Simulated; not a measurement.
A structure file:

```
Ga
1.0
     4.18325    0.00000    0.00000
     0.00000    4.18325    0.00000
     0.00000    0.00000    4.18325
Ga
4
Cartesian
  0.0000 0.0000 0.0000
  0.0000 2.0916 2.0916
  2.0916 0.0000 2.0916
  2.0916 2.0916 0.0000
```

**Characterise the structure given above.**

The element is gallium. Space group Fm-3m (No. 225), lattice face-centred cubic. The structure is of the kind named face-centred cubic (Cu type). The cell holds four atoms. With all contacts inside bonding distance counted, the coordination numbers are Ga 12.

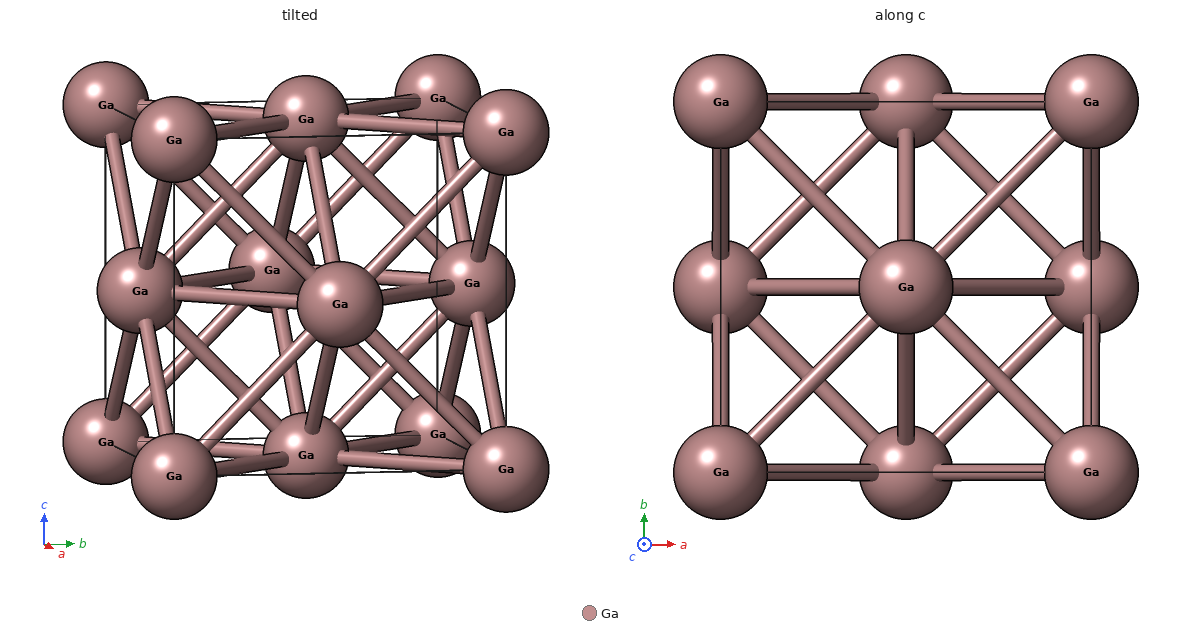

Drawn in the ball-and-stick manner and seen slightly off an axis and along the c axis. Thin lines show the conventional unit cell, with boundary atoms drawn in all their periodic places. Colours: gallium pink.

Provenance: a structure based on an entry of the Materials Project. The geometry comes from a coarse first relaxation with DFT PBE, scalar-relativistic, plane waves, PAW.

The PBE cell relaxation behind this needed 6.5 s on 2 threads of Arm Neoverse V1, with a peak memory of 0.3 GiB. Command: `dft run input.yaml --threads 2 --pin off --max-ram 5120MiB --backend cpu --events-out ev --progress --plain --runs-dir out`. The host was shared, and the program was a development build.
